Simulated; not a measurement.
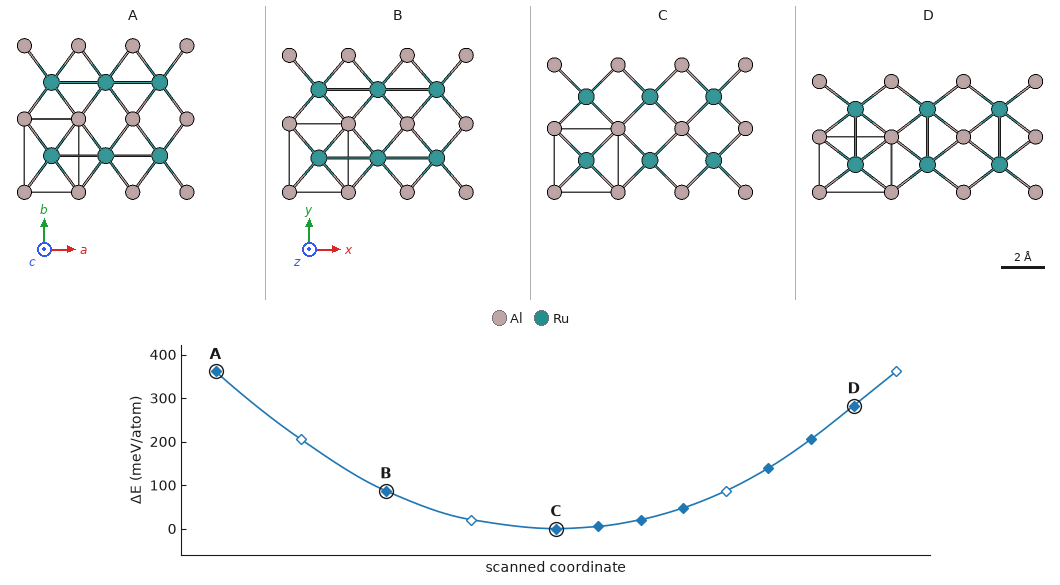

A scan of crystalline AlRu (Pm-3m) along one coordinate. x, y and z are the Cartesian axes of the input. Hollow markers are points alike by symmetry, not computed again. The picture is a ball-and-stick view of the cell of the calculation, repeated 3 × 2 × 2 with one cell outlined, seen along the c axis.

The calculation used DFT PBEsol, scalar-relativistic, plane waves, PAW. Settings: plane-wave cutoff 420 eV; k-point mesh 20 × 20 × 20; occupations gaussian; smearing width 0.15 eV; no spin polarisation. Energies (free energies at the smearing named) are counted from the relaxed crystal.

**Which coordinate changes from frame to frame?**

The cell is strained along x and oppositely along y, with the atoms kept at their fractional coordinates. In the frames the strain is −0.15 (A), −0.075 (B), 0.00 (C), 0.1312 (D). Of the computed points the lowest is at the strain 0.00, 0 meV/atom. The end points stand at 361 meV/atom (−0.15) and 361 meV/atom (0.15). The distortion takes the space group from Pm-3m to Pmmm. At the strain −0.15 the cell of the drawing goes a 2.976 → 2.530 Å, b 2.976 → 3.423 Å.

Cost: 9 of the runs behind this (PBEsol single point; inputs of 2 atoms) took 2 to 13 s of wall time each (median 9.3 s), on one thread of AMD EPYC 9R45 (Zen 5). Launch command: `dft run input.yaml --threads 1 --pin off --max-ram 2560MiB --backend cpu --events-out ev --progress --plain --runs-dir out`. The hosts were shared with other jobs. The program was a development build.
